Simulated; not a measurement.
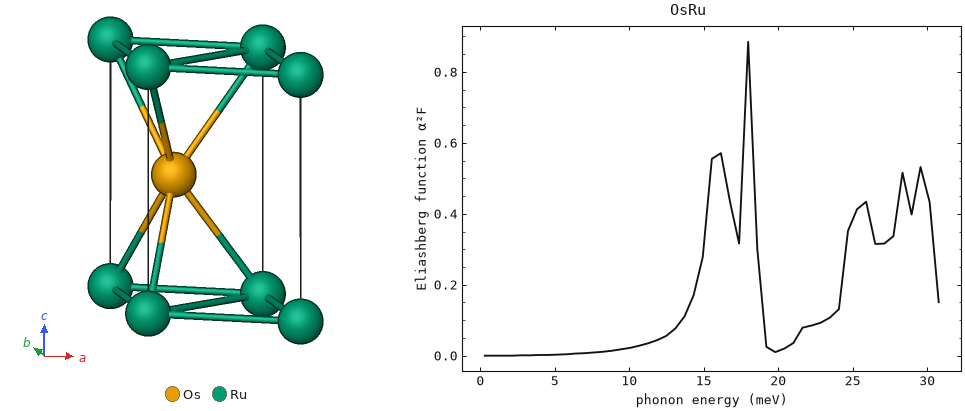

The figure shows the Eliashberg function α²F against phonon energy for OsRu, space group P-6m2 (No. 187). The cell is drawn beside the plot.

Cell as given: a = 2.710 Å, b = 2.710 Å, c = 4.279 Å, α = 90.00°, β = 90.00°, γ = 120.00°; 2 atoms.

How it was computed, with an electronic-structure code: plane-wave density functional theory, PAW datasets, Methfessel-Paxton smearing 0.2 eV: Eliashberg function alpha2F from a displaced supercell, averaged over each step of the axis. Level: PBEsol, no spin polarisation.

PAW set soft_2; wave cutoff 420 eV; k mesh 14×14×8; supercell (2, 2, 2); fine mesh 28×28×16.

Q: Where are the peaks of the Eliashberg function, and where does it end?

A: The strongest peak lies near 18.0 meV, with others near 16.1, 28.3 and 29.6 meV; the spectrum ends near 31.1 meV.

Caveats: no spin-orbit coupling, which matters for these elements; not converged in the fine mesh; small supercell, couplings not converged in it.

The PBEsol phonon run behind this took 2.7 min of wall time on 8 threads of Arm Neoverse V2, with a peak memory of 3.5 GiB. Launch command: `dft run input.yaml --threads 8 --pin off --max-ram 15360MiB --backend cpu --events-out ev --progress --plain --runs-dir out`. The host was shared, and the program was a development build.
